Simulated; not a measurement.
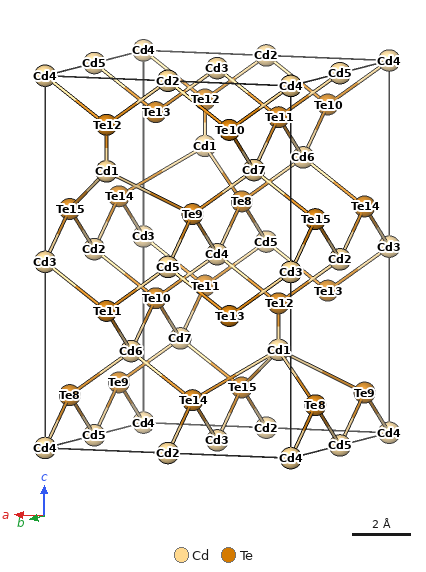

A defect cell of composition Cd7Te8 (cell charge −2) (started half-way along a vacancy jump, in the symmetry of that start), before the relaxation. A ball-and-stick model of the conventional cell (2 times the calculation's cell), seen from a free direction. Lengths and directions refer to the drawn axes.

Theory: DFT PBEsol, scalar-relativistic, plane waves, PAW.

The input:
```yaml
crystal:
  lattice:
    - [0.0, 6.4893430479, -6.4893430479]
    - [6.4893430479, 6.4893430479, 0.0]
    - [6.4893430479, 0.0, -6.4893430479]
  atoms:
    - { symbol: Cd, position: [0.0, 0.25, 0.5] }
    - { symbol: Cd, position: [0.5, 0.0, 0.5] }
    - { symbol: Cd, position: [0.5, 0.5, 0.5] }
    - { symbol: Cd, position: [0.0, 0.0, 1.0] }
    - { symbol: Cd, position: [0.0, 0.5, 1.0] }
    - { symbol: Cd, position: [0.5, 0.0, 1.0] }
    - { symbol: Cd, position: [0.5, 0.5, 1.0] }
    - { symbol: Te, position: [0.125, 0.125, 0.125] }
    - { symbol: Te, position: [0.125, 0.625, 0.125] }
    - { symbol: Te, position: [0.625, 0.125, 0.125] }
    - { symbol: Te, position: [0.625, 0.625, 0.125] }
    - { symbol: Te, position: [0.125, 0.125, 0.625] }
    - { symbol: Te, position: [0.125, 0.625, 0.625] }
    - { symbol: Te, position: [0.625, 0.125, 0.625] }
    - { symbol: Te, position: [0.625, 0.625, 0.625] }
total_charge: -2
basis:
  ecutwfc: 420
kpoints:
  mp_grid: { grid: [4, 4, 4] }
hamiltonian:
  xc: pbesol
scf:
  occupations: { method: gaussian, width: 0.05 }
output:
  forces: true
  stress: true
  eigenvalues: true
relax:
  adjacent_minimum: "off"
  f_tol: 0.02
  max_steps: 60
  escape_saddle: false
```

Run as
```bash
dft run input.yaml --threads 4 --pin off --max-ram 9216MiB --backend cpu --events-out ev --progress --plain --runs-dir out
```

> Predict the outcome.

The energy falls by 21.479 eV per cell of the calculation in 6 accepted moves (9 points after the start). Largest force component: 82 eV/Å at the start, 0.003 eV/Å at the end. The line search rejected the trial steps at points 6, 8 of the run, counted from 0. 1 step only repeated the SCF at the same geometry. Te12 moves most: 0.62 Å along +c. By element the largest moves are Te 0.62 Å, Cd 0.54 Å. The cell doesn't change. Among the contacts that change: Cd1–Te12 1.622 → 2.776 Å, Cd1–Te14 3.628 → 3.108 Å, Cd3–Te11 2.810 → 2.970 Å, Cd3–Te13 2.810 → 2.708 Å. Among the angles between lasting bonds that change: Te14–Cd3–Te15 109.5° → 89.4°, Te13–Cd3–Te14 109.5° → 126.2°, Cd3–Te13–Cd5 109.5° → 94.2°.

History of the run:

```tsv
step	E − E(0), meV/atom	largest force component, eV/Å	note
0	0.00	82.4351	
1	-1091.44	18.6936	
2	-1320.14	6.4221	
3	-1400.09	2.7493	
4	-1429.51	0.6799	
5	-1431.81	0.1044	
6	-1431.81	0.0588	rejected
7	-1431.81	0.1045	same geometry, SCF repeated
8	-1431.81	0.0587	rejected
9	-1431.91	0.0030
```

The end point in the same view:

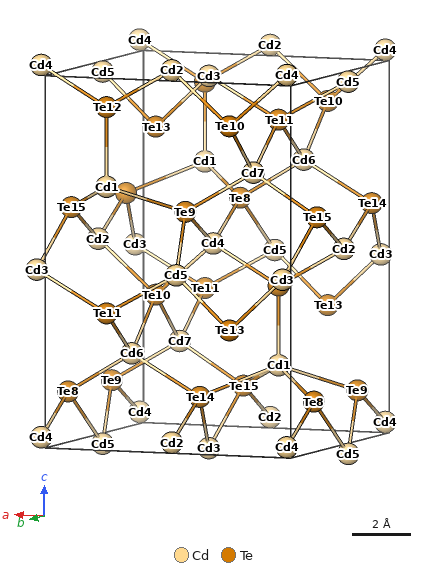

Limits of the set-up: the cell is charged, on a uniform background, and energies carry no finite-size correction.

Timing: the PBEsol relaxation behind this (15 atoms in its input) needed 16 min of wall time on 4 threads of Arm Neoverse N1, with a peak memory of 2.7 GiB. The host was shared, and the program was a development build.
